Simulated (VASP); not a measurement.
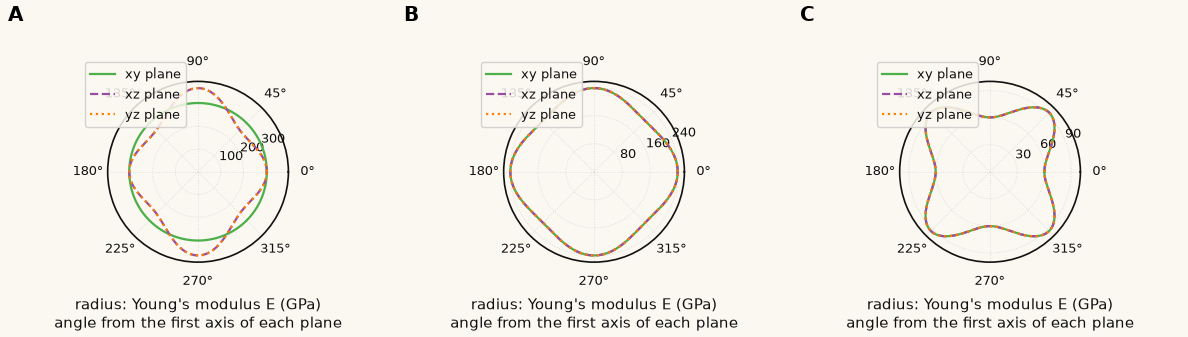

Each panel shows the Young's modulus as a function of direction in the xy, xz and yz planes for one of these solids: CaO, Fm-3m (No. 225), 13.1 Å³/atom; GaN, P6_3mc (No. 186), 11.1 Å³/atom; InP, F-43m (No. 216), 24.7 Å³/atom.

How it was computed, with VASP 6.6.1: plane-wave DFT, no spin polarisation; elastic constants in Voigt order on the axes of the given cell. Level: LDA.

Q: Match the panels to the solids.

A: A is GaN (E along x, y, z: 303, 303, 369 GPa); B is CaO (E along x, y, z: 239, 239, 239 GPa); C is InP (E along x, y, z: 60.2, 60.2, 60.2 GPa).

Run times: 3 timed runs behind this (LDA elastic-constant; inputs of 2 to 4 atoms) took 6.2 to 21 min of wall time each, on one MPI rank of various AMD EPYC and Intel Xeon processors. The hosts were shared, so the times are rough.
